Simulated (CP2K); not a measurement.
**Energy of Bi₂Te₂Se along an even scaling of the cell**

System: Bi₂Te₂Se (R-3m, 5 atoms in the cell).
Method: Kohn-Sham DFT of a periodic cell, PBEsol, GTH-PBE with UZH-TZVP basis, no spin polarisation (CP2K 2026.2).

The 6 runs differ only in the geometry, by an even scaling of the cell at fixed fractional positions. The structure derives from a Materials Project entry.

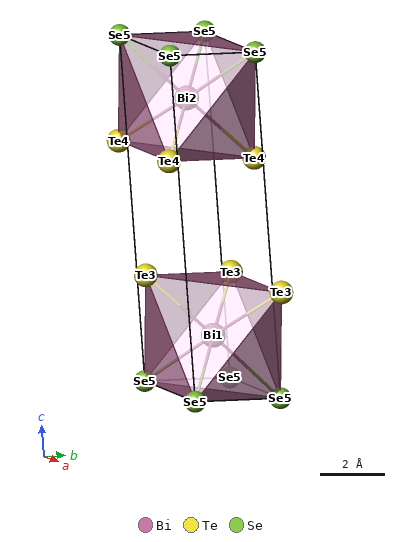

Figure 1. The structure of run 4 (polyhedral view of the cell of the calculation, seen slightly off an axis; polyhedra are completed across the faces of the cell; atoms are numbered from 1 in the order of the input). An atom can appear more than once, as a periodic image.

**Input of run 4**
```
&GLOBAL
  PROJECT bi2te2se_eos
  RUN_TYPE ENERGY_FORCE
  PRINT_LEVEL LOW
&END GLOBAL
&FORCE_EVAL
  METHOD QS
  STRESS_TENSOR ANALYTICAL
  &DFT
    BASIS_SET_FILE_NAME BASIS_MOLOPT_UZH
    POTENTIAL_FILE_NAME POTENTIAL_UZH
    WFN_RESTART_FILE_NAME previous-RESTART.kp
    &MGRID
      CUTOFF 450
      REL_CUTOFF 60
      NGRIDS 4
    &END MGRID
    &QS
      METHOD GPW
      EPS_DEFAULT 1.0E-10
    &END QS
    &KPOINTS
      SCHEME MONKHORST-PACK 7 7 7
      GAMMA_CENTERED T
      SYMMETRY T
      SYMMETRY_BACKEND SPGLIB
    &END KPOINTS
    &SCF
      SCF_GUESS RESTART
      EPS_SCF 1.0E-6
      MAX_SCF 100
      ADDED_MOS 16
      CHOLESKY OFF
      EPS_EIGVAL 1.0E-7
      &DIAGONALIZATION ON
        ALGORITHM STANDARD
      &END DIAGONALIZATION
      &MIXING ON
        METHOD BROYDEN_MIXING
        ALPHA 0.4
        BETA 1.5
        NBUFFER 8
      &END MIXING
      &SMEAR ON
        METHOD FERMI_DIRAC
        ELECTRONIC_TEMPERATURE [K] 580.226
      &END SMEAR
    &END SCF
    &XC
      &XC_FUNCTIONAL
        &GGA_X_PBE_SOL
        &END GGA_X_PBE_SOL
        &GGA_C_PBE_SOL
        &END GGA_C_PBE_SOL
      &END XC_FUNCTIONAL
    &END XC
    &PRINT
      &KPOINTS ON
      &END KPOINTS
      &MULLIKEN ON
      &END MULLIKEN
      &MO ON
        ENERGIES T
        OCCUPATION_NUMBERS T
        &EACH
          QS_SCF 0
        &END EACH
        ADD_LAST NUMERIC
      &END MO
    &END PRINT
  &END DFT
  &SUBSYS
    &CELL
      A 4.3505604604 0.0000000000 0.0000000000
      B -2.1752802302 3.7676958794 0.0000000000
      C -2.1752802302 -1.2558986265 10.6556764182
      PERIODIC XYZ
    &END CELL
    &COORD
      Bi  2.1752802302 1.2558986265 1.8664879205
      Bi  -2.1752802302 1.2558986264 8.7891884977
      Te  -0.0000000000 2.5117972529 3.6358724733
      Te  -0.0000000000 -0.0000000000 7.0198039449
      Se  0.0000000000 0.0000000000 0.0000000000
    &END COORD
    &KIND Bi
      BASIS_SET TZVP-MOLOPT-PBE-GTH-q5
      POTENTIAL GTH-PBE-q5
    &END KIND
    &KIND Te
      BASIS_SET TZVP-MOLOPT-PBE-GTH-q6
      POTENTIAL GTH-PBE-q6
    &END KIND
    &KIND Se
      BASIS_SET TZVP-MOLOPT-PBE-GTH-q6
      POTENTIAL GTH-PBE-q6
    &END KIND
    &PRINT
      &ATOMIC_COORDINATES ON
      &END ATOMIC_COORDINATES
      &CELL ON
      &END CELL
    &END PRINT
  &END SUBSYS
  &PRINT
    &FORCES ON
    &END FORCES
    &STRESS_TENSOR ON
    &END STRESS_TENSOR
  &END PRINT
&END FORCE_EVAL
```

Command:
```bash
OMP_NUM_THREADS=1 mpirun -n 3 cp2k.psmp -i bi2te2se_eos.inp -o bi2te2se_eos.out
```

Run 3 differs from it as follows:
```diff
-      A 4.3505604604 0.0000000000 0.0000000000
-      B -2.1752802302 3.7676958794 0.0000000000
-      C -2.1752802302 -1.2558986265 10.6556764182
+      A 4.2929303573 0.0000000000 0.0000000000
+      B -2.1464651786 3.7177867462 0.0000000000
+      C -2.1464651786 -1.2392622487 10.5145250113
-      Bi  2.1752802302 1.2558986265 1.8664879205
-      Bi  -2.1752802302 1.2558986264 8.7891884977
-      Te  -0.0000000000 2.5117972529 3.6358724733
-      Te  -0.0000000000 -0.0000000000 7.0198039449
+      Bi  2.1464651787 1.2392622487 1.8417633150
+      Bi  -2.1464651786 1.2392622488 8.6727616963
+      Te  0.0000000001 2.4785244975 3.5877095511
+      Te  0.0000000000 0.0000000000 6.9268154602
```

**Results, with one run withheld**

```csv
run,volume per atom (Å³),"free energy per atom, from the lowest run given (meV)",pressure (GPa),gap on the mesh (eV)
1,32.193,23.67,3.87,0.34
2,32.878,10.07,2.52,0.35
3,33.563,?,?,?
4,34.933,0.00,−0.77,0.39
5,35.618,5.18,−1.64,0.40
6,36.303,13.91,−2.43,0.41
```

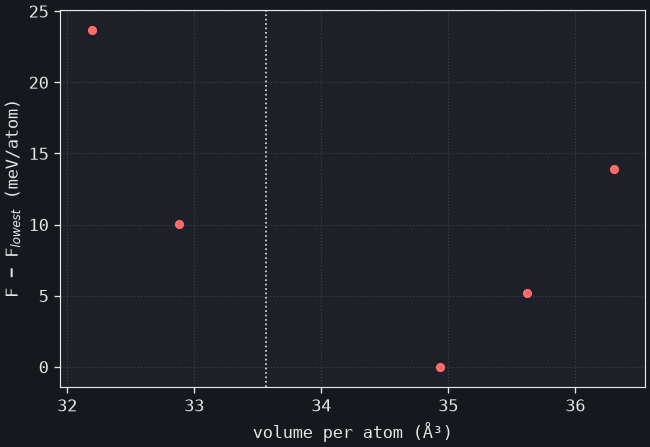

Figure 2. Free energy per atom of the runs given; the dotted line marks run 3.

Fit the runs given and predict run 3.

A cubic polynomial in V^(−2/3) (the Birch–Murnaghan form), fitted to the 5 runs given, misses them by under 0.01 meV per atom. With x = V^(−2/3) − 0.09468 Å⁻², it reads F = −1.2984 + 323.68 x + 1.3675e+06 x² + 3.4041e+06 x³ (meV per atom). At run 3 it gives 1.96 meV per atom, and the run itself gives 1.96. The slope of the fit gives a pressure −dF/dV of 1.30 GPa there, and the run prints 1.30 GPa. The fit has its minimum at 34.390 Å³ per atom, where V d²F/dV² gives 50.6 GPa. Cell shape and fractional positions are held, so this is the stiffness under even scaling; the relaxed bulk modulus wasn't computed and can be far lower in a crystal of layers, chains or molecules like this one. The gap on the mesh goes, without turning, from 0.34 eV in run 1 to 0.41 eV in run 6; run 3 has 0.37 eV. These are gaps of this functional on this mesh, which can miss the band edges; they aren't the measured gap.

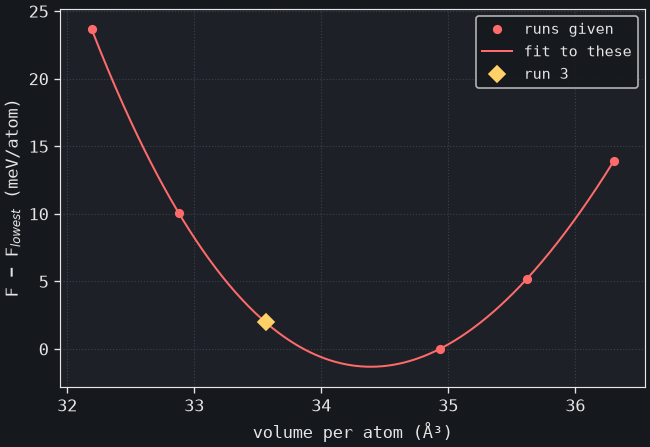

Figure 3. The fit and the withheld run.

**Some lines of the output (run 3)**
```
[...]
 CELL| Volume [angstrom^3]:                                           167.813918
 CELL_REF| Volume [angstrom^3]:                                       167.813918
                        Smear method:                                FERMI_DIRAC
  Step     Update method      Time    Convergence         Total energy    Change
  Fermi energy:                                                 0.14964591178818
  Total energy:                                               -36.70762054133138
  Total energy (extrapolated to T->0):                        -36.70761806040948
 MO| E(Fermi):            0.149646 a.u.          4.072072 eV
```

Notes: Spin–orbit coupling is left out, which matters for Bi.

Cost: 6 timed runs behind this (PBEsol single point; inputs of 5 atoms) took 17 to 20 s of wall time each (median 18 s), on 3 MPI ranks of Intel Xeon 6975P-C (Granite Rapids). The hosts were shared with other jobs, which can slow a run.
